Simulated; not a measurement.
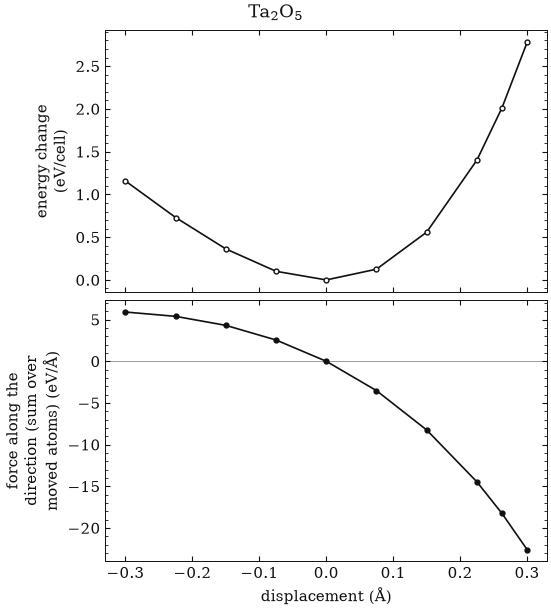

The picture above shows the energy change and force along the direction (sum over moved atoms) against displacement for Ta₂O₅, space group I4/mmm (No. 139).

Cell as given: a = 6.048 Å, b = 6.048 Å, c = 6.048 Å, α = 128.58°, β = 128.58°, γ = 75.69°; 7 atoms.

Computed with an electronic-structure code: one atom of a crystal moved along a line, all else fixed, by plane-wave density functional theory with PAW datasets, free energies less that of the undisturbed cell; scalar-relativistic. Level: r2SCAN, no spin polarisation.

wave cutoff 500 eV; k mesh 8×8×8; occupations Gaussian; smearing width 0.05 eV; k shift (0, 0, 0) (mesh steps); start relaxed; moved atom 1; direction (0, 0, −1) (Cartesian unit vector).

Give the values behind the plot as a table.

| displacement (Å) | energy change (eV/cell) | force along the direction (sum over moved atoms) (eV/Å) |
| --- | --- | --- |
| −0.3000 | 1.16 | 5.9 |
| −0.2250 | 0.73 | 5.4 |
| −0.1500 | 0.36 | 4.3 |
| −0.0750 | 0.10 | 2.5 |
| 0.0000 | 0.00 | 0.0 |
| 0.0750 | 0.13 | −3.5 |
| 0.1500 | 0.56 | −8.2 |
| 0.2250 | 1.40 | −14.5 |
| 0.2625 | 2.01 | −18.3 |
| 0.3000 | 2.78 | −22.6 |

Caveats: atoms far too close at some points of the scan.

Cost: 10 of the runs behind this (r2SCAN single point; inputs of 7 atoms) took 11 to 65 s of wall time each (median 11 s), on 2 threads of AMD EPYC (Zen 3) or Intel Xeon 6975P-C (Granite Rapids). Launch command: `dft run input.yaml --threads 2 --pin off --max-ram 5120MiB --backend cpu --events-out ev --progress --plain --runs-dir out`. The hosts were shared, and the program was a development build.
